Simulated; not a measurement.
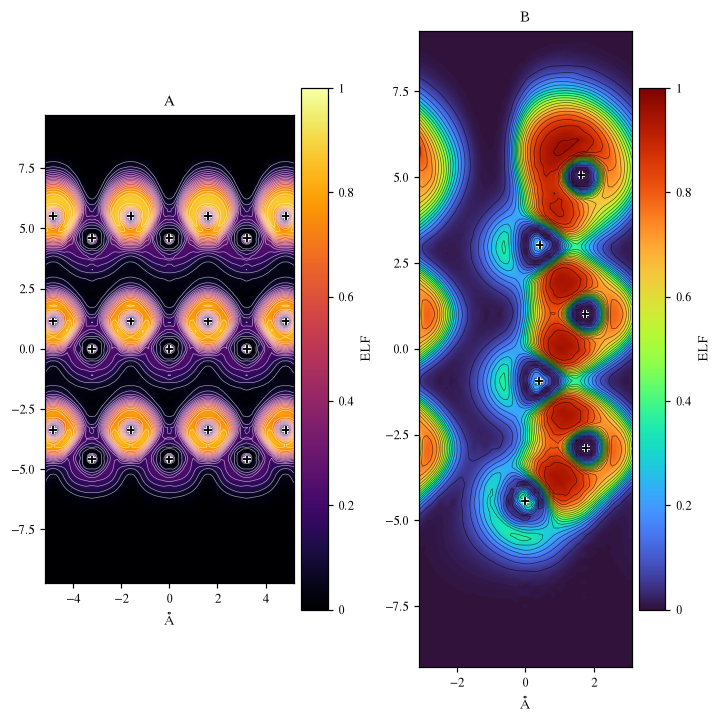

The ELF of 2 systems, each on a plane through atoms (crosses mark nuclei in the plane).

The calculation used an electronic-structure code, DFT PBE, scalar-relativistic, plane waves, PAW.

System 1: AlGaP2 (slab), the (100) plane of the calculation cell, a cut from vacuum to vacuum. 

```
CELL_PARAMETERS angstrom
3.89608 0.00000 0.00000
0.00000 5.50200 0.00000
0.00000 0.00000 24.74019
ATOMIC_POSITIONS crystal
Al 0.50000 0.44293 0.32079
P 0.00000 0.23977 0.29500
Ga 0.00000 0.01803 0.37833
P 0.50000 0.76594 0.38273
Al 0.50000 0.51547 0.46215
P 0.00000 0.26431 0.45934
Ga 0.00000 0.01515 0.53800
P 0.50000 0.76205 0.54096
Al 0.50000 0.51932 0.62201
P 0.00000 0.27070 0.61719
Ga 0.00000 0.94569 0.67871
P 0.50000 0.74065 0.70479
```

System 2: Ga5N6 (slab), the (100) plane of the calculation cell, a cut from vacuum to vacuum. Computed without spin polarisation.

```xyz
11
Lattice="3.2163 0.0000 0.0000 0.0000 3.2163 0.0000 0.0000 0.0000 26.3712" Properties=species:S:1:pos:R:3 pbc="T T T"
N     0.0000    1.6081    7.6648
Ga    1.6081    1.6081    8.5938
N     1.6081    0.0000    9.8040
Ga    0.0000    0.0000   10.9024
N     0.0000    1.6081   12.0527
Ga    1.6081    1.6081   13.1856
N     1.6081    0.0000   14.3185
Ga    0.0000    0.0000   15.4688
N     0.0000    1.6081   16.5672
Ga    1.6081    1.6081   17.7773
N     1.6081    0.0000   18.7064
```

> Which map belongs to which system?

Panel A is system 2, Ga5N6: the plane holds Ga and N. Ga–N (1.86 Å): the ELF peaks at about 0.85 in the valence shell of N, 0.6 Å from its nucleus, and is about 0.50 at the midpoint. Panel B is system 1, AlGaP2: the plane holds Al and P. Al–P (2.35 Å): the ELF peaks at about 0.95 between the atoms, as expected for localised, covalent bonding.

Timing: of two timed runs behind this (PBE relaxation; inputs of 11 to 12 atoms), the shorter took 7.2 min of wall time and the longer 8.8 min, on one thread of Intel Xeon at 2.5 GHz (Skylake/Cascade Lake). Launch command: `dft run input.yaml --threads 1 --pin off --max-ram 2560MiB --backend cpu --events-out ev --progress --plain --runs-dir out`. The hosts were shared, so the times are rough. The program was a development build.
